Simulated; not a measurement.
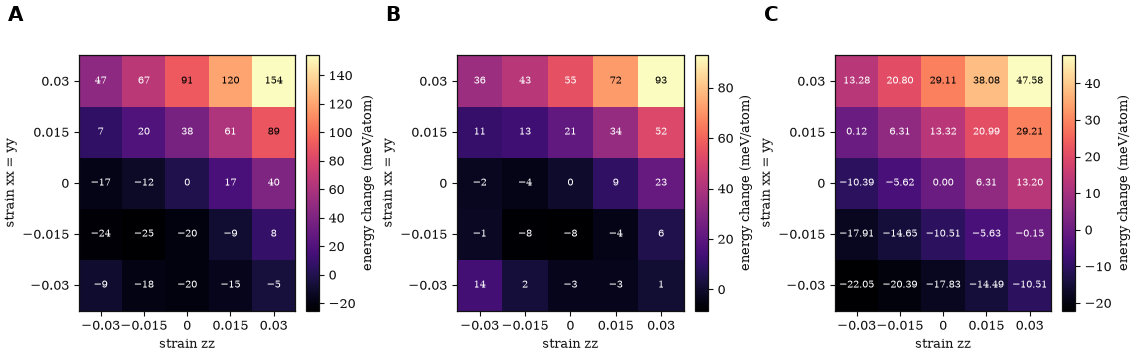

Each panel shows the map of the energy change over strain zz and strain xx = yy for one of these solids: Nb, Im-3m (No. 229), 18.4 Å³/atom; Sr, Im-3m (No. 229), 57.0 Å³/atom; Zr, P6_3/mmc (No. 194), 23.3 Å³/atom.

How it was computed, with an electronic-structure code: biaxial strain in the xy plane and strain along z of a crystal, fractional coordinates fixed, by plane-wave density functional theory with PAW datasets, free energies less that of the undisturbed cell, pressure positive in compression. Level: PBEsol, no spin polarisation.

Q: Which panel belongs to which solid?

A: A is Nb (energy change from −25 meV/atom to 154 meV/atom); B is Zr (energy change from −8 meV/atom to 93 meV/atom); C is Sr (energy change from −22.05 meV/atom to 47.58 meV/atom).

For Nb, limits of the calculation: reference crystal is not relaxed.

For Sr, limits of the calculation: reference crystal is not relaxed.

For Zr, limits of the calculation: reference crystal is not relaxed.

Time and hardware: 74 of the runs behind this (PBEsol single point) needed 3 to 13 s of wall time each (median 7.8 s), on one thread of Arm Neoverse N1 or Arm Neoverse V1. The hosts were shared, so the times are rough. The program was a development build.
